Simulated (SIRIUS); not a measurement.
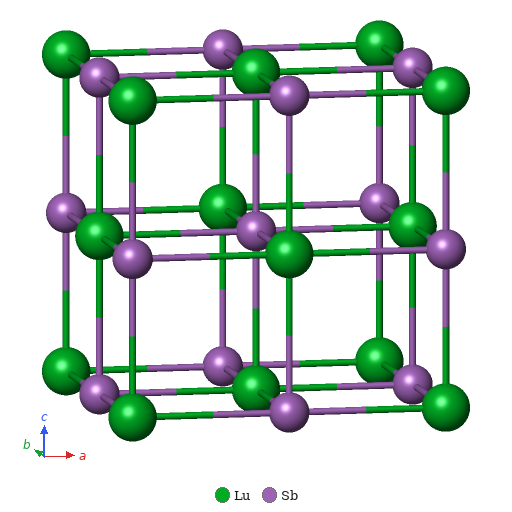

System: LuSb, space group Fm-3m (No. 225). The picture shows the conventional cell.

Structure:
```cif
data_structure
_symmetry_space_group_name_H-M 'P 1'
_symmetry_Int_Tables_number 1
_cell_length_a 4.2983
_cell_length_b 4.2983
_cell_length_c 4.2983
_cell_angle_alpha 60.000
_cell_angle_beta 60.000
_cell_angle_gamma 60.000
_cell_volume 56.15
loop_
_atom_site_label
_atom_site_type_symbol
_atom_site_fract_x
_atom_site_fract_y
_atom_site_fract_z
_atom_site_occupancy
Lu1 Lu 0.00000 0.00000 0.00000 1
Sb1 Sb 0.50000 0.50000 0.50000 1
```

Calculation (SIRIUS 7.12.0): all-electron LAPW DFT, no spin polarisation; energies at scaled volumes of the given cell, shape and fractions fixed, counted from the fit's minimum, third-order Birch-Murnaghan fit. Level: AM05.

k mesh 8×8×8; occupations Fermi–Dirac; smearing width 0.05 eV; potentials all electron FP LAPW; program settings basis apw+lo standard, gk cutoff 3.51 1/bohr, pw cutoff 20 1/bohr.

What does the calculation give for the energy against volume? The volume takes the values 26.39, 26.95, 27.51, 28.08, 28.64, 29.20, 29.76 Å³/atom.

A third-order Birch–Murnaghan fit gives V0 = 26.98 Å³/atom, B0 = 66 GPa and B′ = 3.6. The energy is 2.78 meV/atom at volume 26.39 Å³/atom and 50.58 meV/atom at 29.76 Å³/atom; the lowest computed point is at volume 26.95 Å³/atom (0.00 meV/atom).

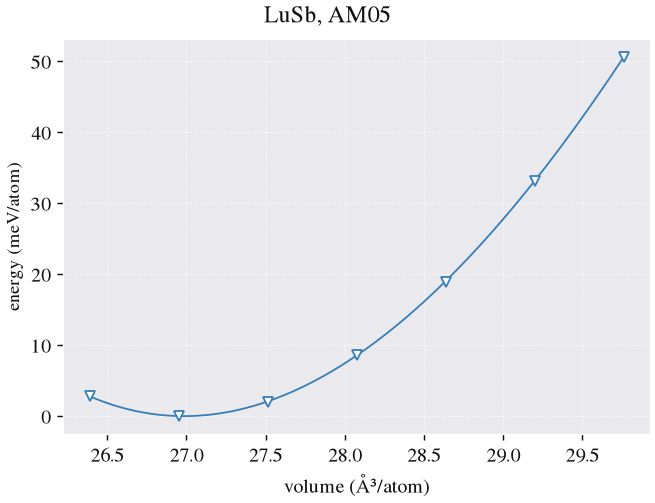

The AM05 equation of state behind this (2 atoms in its input) took 11 min of wall time on one thread of Arm Neoverse V1. The host was shared with other jobs.
